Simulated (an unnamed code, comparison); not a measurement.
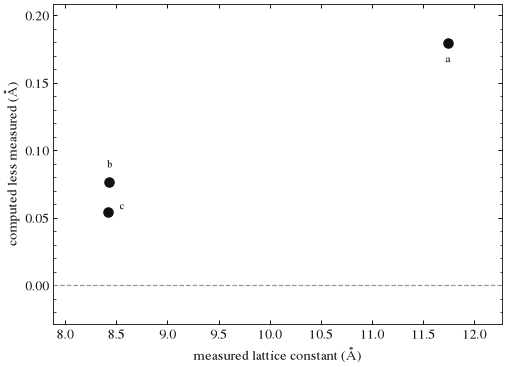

Plotted: comparison of calculated and measured values of the lattice constant for Pd₃Bi₂Se₂ (monoclinic parkerite-type), space group C2/m (No. 12). The deviations are plotted against the measured values.

Method: density functional and related methods for the ideal system with static nuclei, beside a published experiment (unnamed code).

- measurement temperature: 296 K
- method: r2SCAN
- wave cutoff: 500 eV
- k mesh: 6x6x6

The measurement: single-crystal XRD; bulk crystal.

### How well does the calculation follow the measurement?

The mean deviation, computed less measured, is 0.10 Å and the mean absolute deviation 0.10 Å; every computed value is too high.

### Which value is missed most?

The largest miss is that of a: 11.92 computed against 11.74 Å measured.

Notes kept with the whole set of runs made for this paper; some concern runs or levels that aren't shown here:
- Cells, moduli and phonons were computed without spin-orbit coupling.

Timing: 6 of the runs behind this (unnamed code; inputs of 14 atoms) took 11 s to 5.7 min of wall time each (median 3.9 min), on 8 threads of Arm Neoverse V1. For example: r2SCAN cell relaxation, 5.7 min. The hosts were shared, and the unnamed code was a development build.
